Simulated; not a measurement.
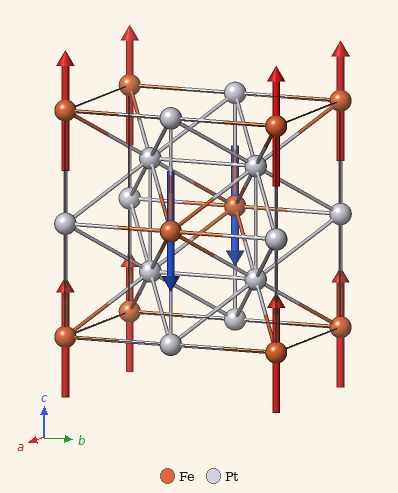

This ball-and-stick model is shown slightly off an axis. The edges of the cell (the run's own, in a reduced setting) are marked. Arrows are the site magnetic moments above 0.25 μB; longer means larger, and red and blue are up and down (without spin-orbit coupling the axis itself is arbitrary).

This is the state reached for FePt3. Method: DFT PBE, scalar-relativistic, plane waves, PAW; 420 eV cutoff, k-points about 0.23 Å⁻¹ apart, Gaussian smearing of 0.05 eV, collinear spins.

> How are the moments ordered?

Antiferromagnetic (within this cell). Site moments: 1 Fe +3.3 μB and 1 Fe −3.3 μB. The net spin moment of the whole cell is 0.0 μB.

The cell started as a structure based on an entry of the Crystallography Open Database. The cell was then strained or its atoms displaced on purpose. It was relaxed at fixed volume with DFT PBE, scalar-relativistic, plane waves, PAW.

At this level of theory the run's own cell isn't at rest (stretched, at -4 GPa), so its distances can differ from those at equilibrium, the more so the softer the solid, and its magnetic state may change on relaxation.

Time and hardware: the PBE fixed-volume relaxation behind this (8 atoms in its input) took 73 s of wall time on 4 threads of Arm Neoverse V2, with a peak memory of 1.3 GiB. Launch command: `dft run input.yaml --threads 4 --pin off --max-ram 7168MiB --backend cpu --events-out ev --progress --plain --runs-dir out`. The host was shared, so the time is rough. The program was a development build.
